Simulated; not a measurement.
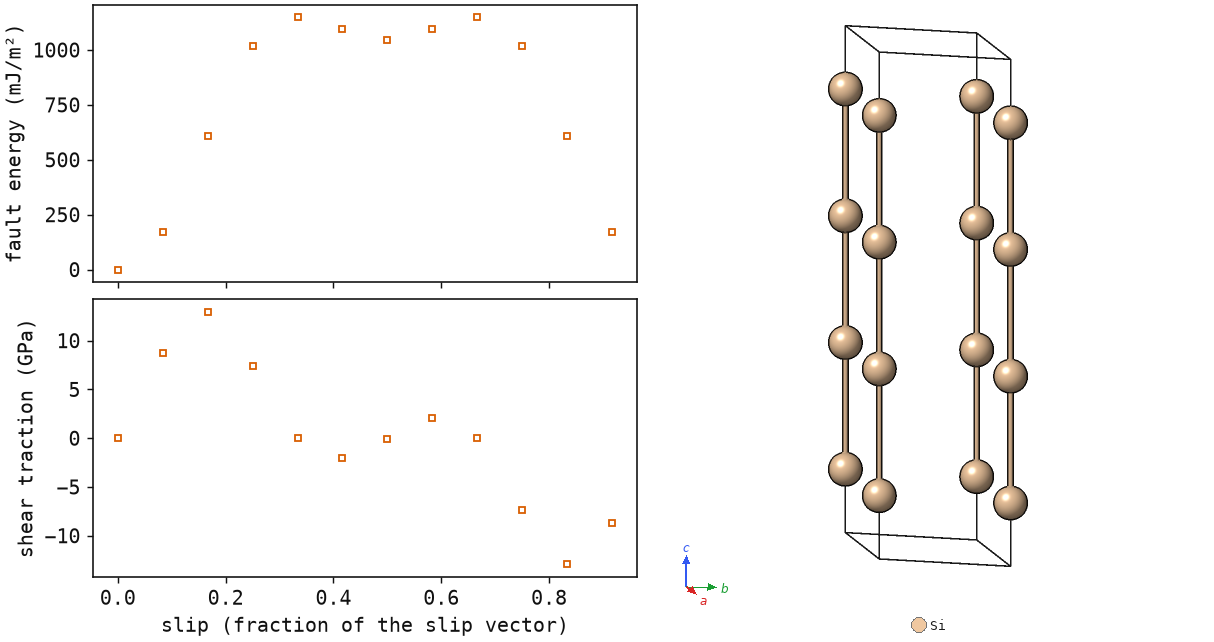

Method: rigid slide of a crystal across a plane by tilting cell vector c, one fault a cell, unrelaxed, by plane-wave density functional theory with PAW datasets, free energies less that of the undisturbed cell; scalar-relativistic. Level: r2SCAN, no spin polarisation.

- wave cutoff: 500 eV
- k mesh: 26×26×6
- occupations: Gaussian
- smearing width: 0.15 eV
- k shift: (0, 0, 0) (mesh steps)
- start: relaxed
- height of the cut: 0 (fraction of cell vector c)
- slip vector: (1, 1) (multiples of cell vectors a and b)

Structure:
```yaml
crystal:
  lattice:
    - [-2.62900, 0.00000, 0.00000]
    - [-1.31450, -2.27678, 0.00000]
    - [0.00000, 0.00000, 9.97520]
  atoms:
    - { symbol: Si, position: [0.00000, 0.00000, 0.87500] }
    - { symbol: Si, position: [0.00000, 0.00000, 0.12500] }
    - { symbol: Si, position: [0.00000, 0.00000, 0.37500] }
    - { symbol: Si, position: [0.00000, 0.00000, 0.62500] }
```

**Figure.** Fault energy and shear traction against slip for Si, space group P6/mmm (No. 191). The cell is drawn beside the plot.

The points at slip 0.5833, 0.6667, 0.75, 0.8333 and 0.9167 follow from computed ones by symmetry.

The highest fault energy among the points, a lower bound to the barrier to rigid slip along this vector, is 1150 mJ/m² at slip 0.333; a local minimum of 1050 mJ/m² at slip 0.5 lies on this line, which needn't make it a metastable fault. The shear traction goes from 0.00 GPa at slip 0.0000 to −8.71 GPa at 0.9167, not monotonically, with a high of 12.94 GPa at 0.1667 and a low of −12.94 GPa at 0.8333. The spacing at cut is 2.49 Å.

Run times: 7 of the runs behind this (r2SCAN single point; inputs of 4 atoms) took 6.8 to 34 s of wall time each (median 28 s), on 2 threads of AMD EPYC 9R45 (Zen 5). Launch command: `dft run input.yaml --threads 2 --pin off --max-ram 5120MiB --backend cpu --events-out ev --progress --plain --runs-dir out`. The hosts were shared, so the times are rough. The program was a development build.
